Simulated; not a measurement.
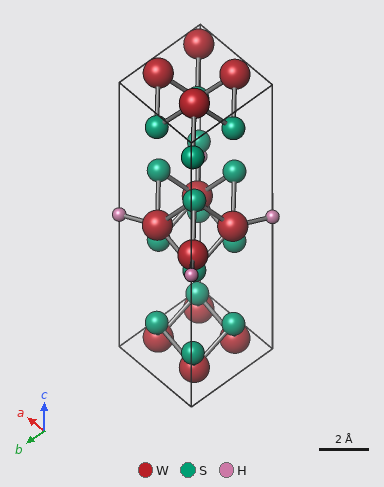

This ball-and-stick model is shown from a general direction. The lines enclose the simulation cell; boundary atoms appear with their images. Cell: a = 6.308 Å, b = 6.308 Å, c = 12.145 Å, α = 90.00°, β = 90.00°, γ = 120.00°.

What is this?

Its composition is HW$_{8}$S$_{16}$. Within 0.01 Å the space group is P-6m2 (No. 187), primitive hexagonal. Atoms per cell: 25 (1 H, 8 W, 16 S). Around each S lie three W in a trigonal pyramidal arrangement at about 2.4 Å. Each H atom is coordinated by three W in a trigonal planar arrangement at about 1.9 Å. Some metal-metal contacts may not be counted. The contacts within bonding distance build HW4S8 and WS2 layers parallel to (001).

Its origin is a structure listed in the Materials Project, repeated into a supercell with a point defect put in. The atoms were relaxed in a fixed cell with the program, DFT PBE+D3(BJ), scalar-relativistic, plane waves, PAW.

Timing: the PBE+D3(BJ) relaxation behind this (25 atoms in its input) took 44 s of wall time on 4 threads of virtual AMD Turin (Zen 5), with a peak memory of 1.5 GiB. The host was shared, and the program was a development build.
